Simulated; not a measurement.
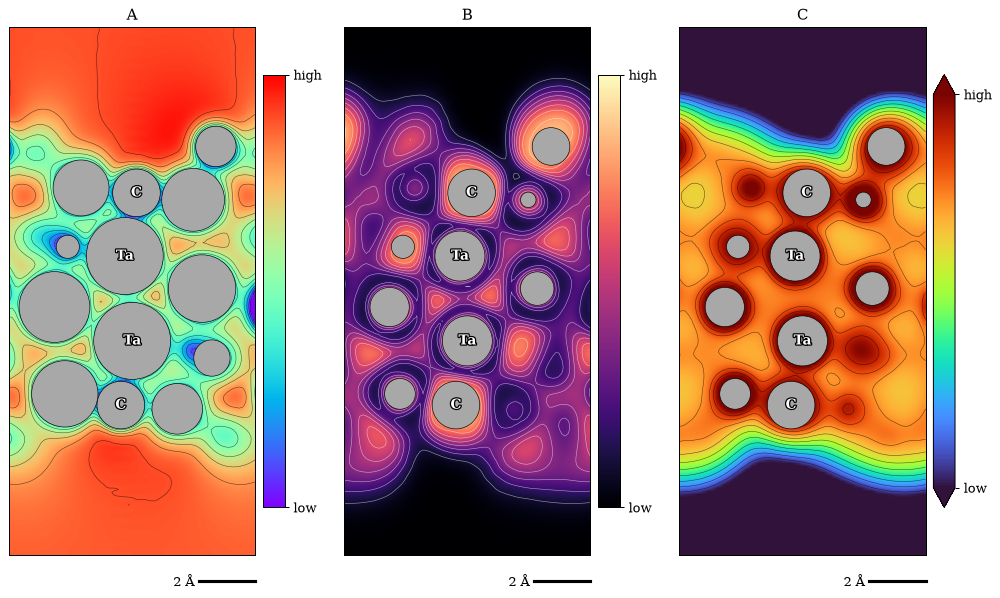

Ta2C (slab): 3 fields on the (110) plane of the calculation cell, a cut from vacuum to vacuum, with unlabelled colour scales. Grey discs cover the atomic cores.

Method: DFT PBE, spin-orbit coupling, plane waves, PAW.

### Match the panels to the quantities (electron localisation function, electrostatic potential energy of an electron and valence pseudo-density).

Panel A: electrostatic potential energy of an electron (low next to the atoms, rising into the space between them). Panel B: electron localisation function. Panel C: valence pseudo-density.

The PBE single point with spin-orbit coupling behind this (18 atoms in its input) took 34 min of wall time on 8 threads of Arm Neoverse V1, with a peak memory of 14 GiB. The host was shared, and the program was a development build.
